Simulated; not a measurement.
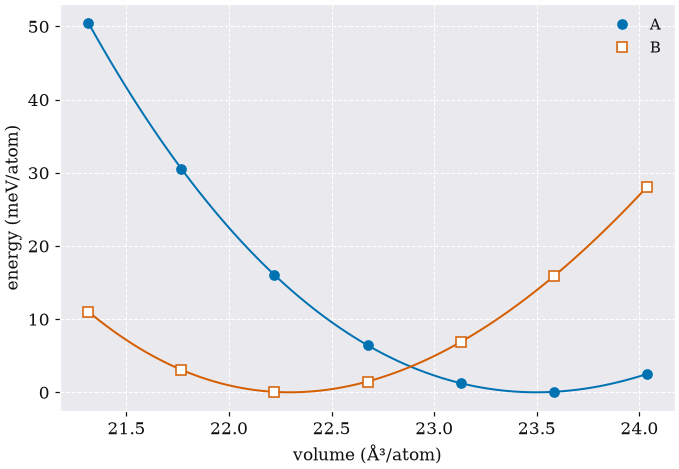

The figure compares two calculations of the energy against volume, each curve from its own zero. The first is for AlAs, space group F-43m (No. 216).

The cell holds 2 atoms.

How it was computed, with an electronic-structure code: plane-wave DFT, no spin polarisation; energies at scaled volumes of the given cell, shape and fractions fixed, counted from the fit's minimum, third-order Birch-Murnaghan fit. Level: PBE.

k mesh 8×8×8; occupations Fermi–Dirac; smearing width 0.05 eV; potentials built-in PAW; wave cutoff 420 eV; density cutoff 1680 eV.

In the second, the level changes from PBE to LDA.

Q: Which of A and B is the second calculation, and what did the change do?

A: B. The equilibrium volume falls from 23.50 to 22.30 Å³/atom (−5.1 %) and the bulk modulus rises from 67.3 to 75.5 GPa (+12 %). As usual, the local density approximation binds more tightly than this gradient-corrected functional.

V0 and the bulk modulus come from third-order Birch–Murnaghan fits.

Wall-clock times with 2 atoms in the input: PBE single point (7 runs), 1.2 to 1.6 s each; LDA single point (7 runs), 1.2 to 2.2 s each; PBE equation of state, 9.4 s; LDA equation of state, 9.9 s. They ran on one thread of Intel Xeon at 2.3 GHz. This isn't a like-for-like benchmark. The hosts were shared, and the program was a development build.
